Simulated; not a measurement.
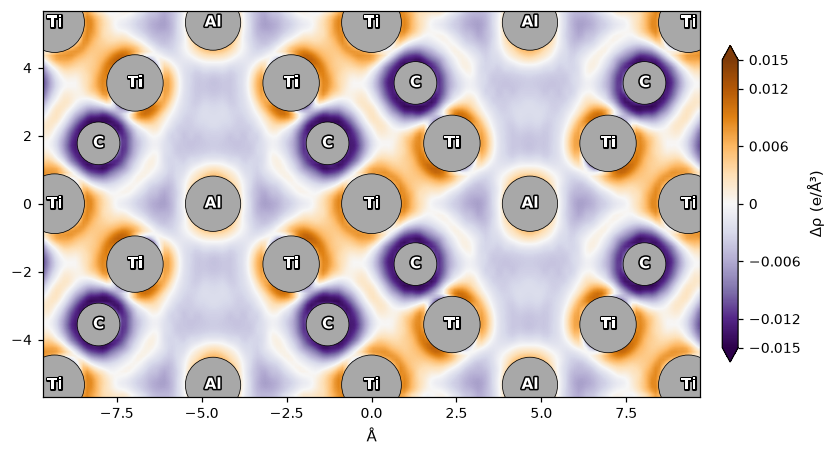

Ti3AlC2. Difference of the valence pseudo-densities of two functionals at the same geometry, on the (110) plane of the calculation cell: PBE less r2SCAN.

Both computed with an electronic-structure code (plane waves, PAW), on the same k-point mesh. Grey discs cover the atomic cores.

**What does the difference map show?**

Against r2SCAN, PBE gives less density around C (−0.013 e/Å³ on average at 0.8 Å from the nucleus), less density in the space between the atoms (−0.003 e/Å³ on average) and a change of −0.006 e/Å³ at the midpoint of Ti–C.

Timing: of two timed runs behind this, the shorter took 46 s of wall time and the longer 50 s, on 4 threads of Arm Neoverse V1 or Arm Neoverse V2. Shared hosts; development build.
